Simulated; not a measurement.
## Single-point calculation of Mo

- system: Mo (P6/mmm, 1 atom in the cell)
- method: DFT r2SCAN, scalar-relativistic, plane waves, PAW, no spin polarisation

The structure derives from a Materials Project entry. It belongs to a series of runs on one base structure; here: strain +0.015 along x and y, -0.015 along z, atoms carried along.

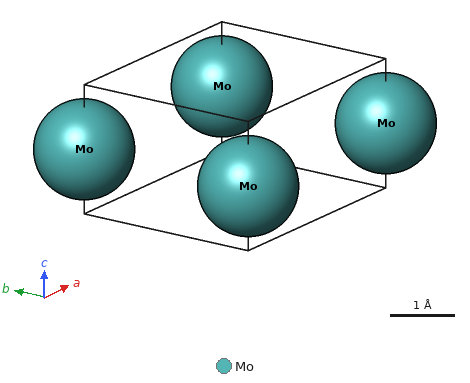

Figure 1. The input geometry (spheres-only view of the cell of the calculation, seen at an oblique angle). An atom can appear more than once, as a periodic image.

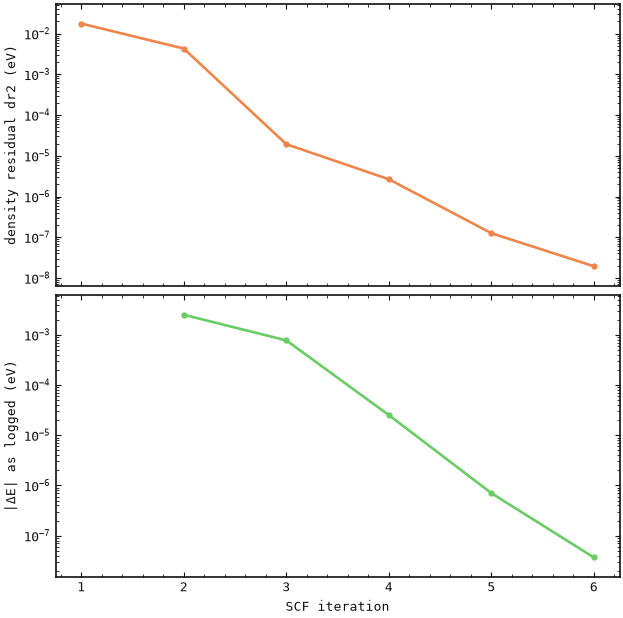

Figure 2. Convergence of the self-consistent field: density residual dr2 and size of the energy change against the SCF iteration. The residual falls at every step.

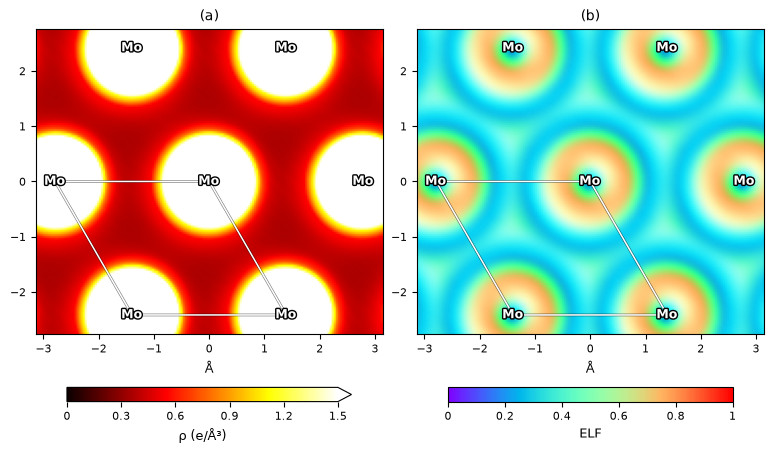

Figure 3. (a) valence pseudo-density; (b) electron localisation function on the (001) plane of the conventional cell. Atoms in the plane: Mo. Mo–Mo (2.79 Å): ρ is about 0.34 e/Å³ halfway; the ELF is about 0.30 at the midpoint (no localised pair between them). Away from the nuclei the density in this plane falls to 0.29 e/Å³ at its lowest. The strong features right at Mo lie inside the PAW spheres (semicore, d or f shells) and say nothing about bonding. The plotted fields are those of the smooth pseudo-waves, so they aren't physical inside the PAW spheres.

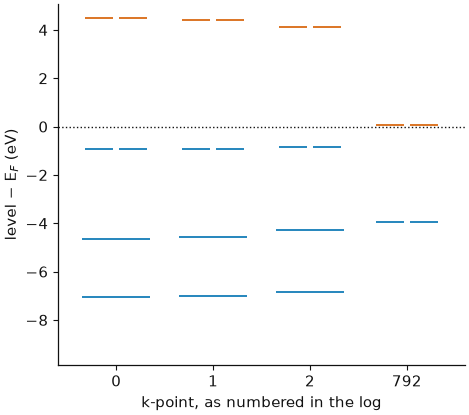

Figure 4. Kohn–Sham levels near the Fermi level (dotted) at the few k-points that the log prints; levels within 0.02 eV of each other stand side by side. The system is metallic on the full mesh.

These pictures come from the run below.

The input
```yaml
crystal:
  lattice:
    - [2.7900502024, 0.0, 0.0]
    - [-1.3950251012, 2.4162543531, 0.0]
    - [0.0, 0.0, 2.4958920287]
  atoms:
    - { symbol: Mo, position: [0.0, 0.0, 0.5] }
basis:
  ecutwfc: 500
kpoints:
  mp_grid: { grid: [24, 24, 24] }
hamiltonian:
  xc: r2scan
scf:
  occupations: { method: gaussian, width: 0.15 }
output:
  forces: true
  stress: true
  eigenvalues: true
  write_density: true
  write_potential: true
  elf: true
  volumetric_format: npy
```

Run as:
```bash
dft run input.yaml --threads 2 --pin off --max-ram 5120MiB --backend cpu --events-out ev --progress --plain --runs-dir out
```

The program's output
```
Engine: dft, x86_64-unknown-linux-gnu
Pseudopotentials: kind: paw
Pseudopotential: Mo, paw, valence charge 14, recommended cutoff 500 eV (meta_gga), Mo.paw
Functional definition: r2SCAN
  parameter k0 = 0.174
  parameter k1 = 0.065
  parameter a1 = 4.9479
  exchange = r2scan_x(k0 = k0, k1 = k1, a1 = a1)
  correlation = r2scan_c
Crystal: 1 atoms, lattice volume = 16.826 Å³
Basis set: ecut = 500 eV, 417 PW (Γ), exchange–correlation on 96×96×80 points (64 copies of the dense FFT grid, shifted against one another)
Bands: 11, of which v1, the nominal top of the filled ones, is band 7 counted from 1 (6 counted from 0)
Symmetry: 24 space group operations
Space group: P6/mmm (ITA 191), of the structure as read, at distance tolerance 2.6e-5 Å
k-points: 793 of 13824
Non-local potential: Mo, projectors of the file, l = 0: 3, l = 1: 2, l = 2: 2, l = 3: 1
PAW form: soft (Blöchl's): semilocal exchange-correlation on the pseudo side does not see the compensation charge
PAW frozen core: Mo, regenerated for the run's functional (the file was generated under x = pbe(κ = 0.804, μ = 0.2195149727645171), c = pbe(β = 0.06672455060314922))
PAW one-centre angular grid: Mo, 590 points (default); XC on 160 Gauss nodes
Initial density: superposition of atomic densities (neutral atoms: chi_scale 0, normalization atom), corrected by the library's trained network
Initial wavefunctions: pseudopotential atomic-orbital guess
Functional: x = r2scan, c = r2scan; τ floored in thin density (d = 2e-4 eV/Å³)
SCF iter   1: F=—  HF=-4966.663555 eV  |F-HF|=—  |Δ(HF+E_count)|=         —  Δρ=1.24e-2  dr2=1.77e-2  dr2_τ=1.39e-2  ethr=1.77e-3  ⟨swp⟩=5.0  Hψ=53247  notcnv=0
preconditioner: auto → none  [metal: Δε(μ)=0.007 eV  Ē_g=7.966 eV  σ=0.150 eV  W_gap=0.03  n_scr=8 (ndim 8)  ℏωp=22.2 eV  f_vac=0.000  D(μ)=0.94/eV (n_scr^D=8)  sad-step TF]
SCF iter   2: F=—  HF=-4966.661058 eV  |F-HF|=—  |Δ(HF+E_count)|=   2.50e-3  Δρ=6.23e-3  dr2=4.31e-3  dr2_τ=1.77e-4  ethr=1.27e-4  ⟨swp⟩=1.2  Hψ=15609  notcnv=0
SCF iter   3: F=—  HF=-4966.660284 eV  |F-HF|=—  |Δ(HF+E_count)|=   7.74e-4  Δρ=5.10e-4  dr2=1.93e-5  dr2_τ=1.86e-6  ethr=3.08e-5  ⟨swp⟩=2.9  Hψ=14075  notcnv=0
SCF iter   4: F=—  HF=-4966.660309 eV  |F-HF|=—  |Δ(HF+E_count)|=   2.52e-5  Δρ=1.37e-4  dr2=2.66e-6  dr2_τ=7.93e-7  ethr=1.38e-7  ⟨swp⟩=2.2  Hψ=14261  notcnv=0
SCF iter   5: F=—  HF=-4966.660308 eV  |F-HF|=—  |Δ(HF+E_count)|=   7.03e-7  Δρ=3.61e-5  dr2=1.26e-7  dr2_τ=1.43e-8  ethr=1.90e-8  ⟨swp⟩=2.1  Hψ=12712  notcnv=0
SCF iter   6: F=-4966.660308 eV  HF=-4966.660308 eV  |F-HF|=2.08e-8  |Δ(HF+E_count)|=   3.68e-8  Δρ=1.86e-5  dr2=1.94e-8  dr2_τ=3.07e-9  ethr=7.14e-10  ⟨swp⟩=7.9  Hψ=52988  notcnv=0
SCF 1 converged in 6 iterations: F = -4966.660308 eV  dr2 = 1.94e-8
  greatest PAW one-centre occupation: 0.997 electrons in one spin orbital (limit 2), on the Mo atom at site 0 (counted from 0), in its partial waves of l = 0
SCF converged after 6 iterations
Free energy (F): -4966.660308 eV
Harris-Foulkes:  -4966.660308 eV  (|F-HF|=2.08e-8)
Internal energy: -4966.649813 eV  (E = F + TS)
E sigma→0 (E₀):  -4966.655061 eV
Entropy (-TS):   -0.010496 eV (-10.496 meV/atom)
Fermi energy:    19.162221 eV
--- Per-component energies (eV) ---
  E_band       = -89.583459
  E_kinetic    = 440.406332
  E_local      = -871.002355  (includes V_loc(G=0)·N_el)
  E_nonlocal   = 144.211186
  E_hartree    = 290.301833
  E_xc         = -177.808896
  E_vxc        = -255.431790  (∫ρ·V_xc dr)
  E_paw        = -3217.846242  (= ΣΔE_a)
  E_vpaw       = -145.435009  (= ΣTr[D̂ρ^β])
  E_aug_tail   = 0.000003  (compensation charges beyond the density's cutoff)
  E_vtau       = 17.065662  (kinetic-family band-sum trace: ∫τ·v_τ [+ j·A + Jᵃ·Aᵃ] dr)
  E_ewald      = -1574.690470
  E_core_change = -0.221204  (= ΣΔE_core)
  E_smearing   = -0.010496  (= −TS)
  E_closure    = -0.000000  (closes the sum)
  Σ components = -4966.660308   (vs F -4966.660308, Δ=0.00e0)
--- Forces (eV/Å), atoms counted from 1 ---
  atom   1  Mo     0.00000000     0.00000000     0.00000000
  max |Σ_I F_I| component: 3.29e-32 eV/Å
--- Stress (GPa, compression-positive) ---
       -5.470673      -0.000000       0.000000
       -0.000000      -5.470673       0.000000
        0.000000       0.000000       0.893271
  P = ⅓ Tr σ = -3.3494 GPa (-33.494 kbar)
--- Band table (eV; the first three rows and the last of 793) ---
  k-point 0: bands = ["-43.8255", "-16.4193", "-16.4193", "-16.0634", "12.1129", "14.5315", "18.2379", "18.2379", "23.6467", "23.6467", "32.2933"]
  k-point 1: bands = ["-43.8201", "-16.4157", "-16.4157", "-16.1041", "12.1711", "14.6149", "18.2534", "18.2534", "23.5522", "23.5522", "32.3319"]
  k-point 2: bands = ["-43.8040", "-16.4053", "-16.4053", "-16.2226", "12.3375", "14.8661", "18.2991", "18.2991", "23.2843", "23.2843", "32.4473"]
  k-point 792: bands = ["-43.2865", "-17.9595", "-17.0073", "-17.0073", "15.2182", "15.2182", "19.2266", "19.2266", "24.6807", "30.8062", "34.1278"]
```

Key numbers

| quantity | value |
| --- | --- |
| outcome | converged |
| space group (tolerance 0.01 Å) | P6/mmm (191) |
| electrons treated | 14 |
| free energy | −4966.6603 eV |
| Fermi energy | 19.162 eV |
| gap on the k-point mesh | none (metallic) |
| pressure | −3.35 GPa |
| largest force (length of the vector) | under 0.001 eV/Å |
| hardware | 2 threads of Intel Xeon (Granite Rapids), 192 GiB of memory available, shared host |
| wall time | 5.5 s (CPU time 11 s) |
| peak memory | 0.54 GiB |
